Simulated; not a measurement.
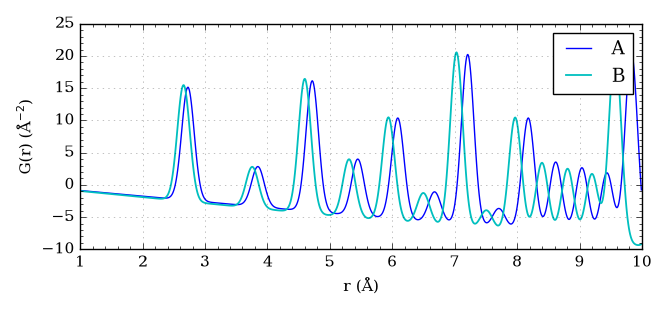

Computed X-ray G(r), with each pair weighted by the product of the atomic numbers (X-ray weights at Q = 0) and a uniform peak width σ = 0.10 Å. Both curves are of Rh in space group Fm-3m, for two cells of different size. A: the input geometry of an electronic-structure calculation (not necessarily at equilibrium); B: the end point of a relaxation with DFT, LDA (PW92), plane waves (420 eV) with PAW, scalar-relativistic.

How does the volume of B compare with that of A?

Answer. Cell A is larger: the volume of B is 7.5 % below that of A (14.31 and 13.24 Å³ per atom), a mean linear change of -2.6 %. The shortest distance is 2.725 Å in A and 2.655 Å in B.

Give both cells.

Answer. Cell A: a = 3.854 Å, b = 3.854 Å, c = 3.854 Å, α = 90.00°, β = 90.00°, γ = 90.00°
Cell B: a = 3.755 Å, b = 3.755 Å, c = 3.755 Å, α = 90.00°, β = 90.00°, γ = 90.00°

Run times: of two timed runs behind this, the shorter took 1.2 s of wall time and the longer 3 s, on 4 threads (processor not recorded). The program was a development build.
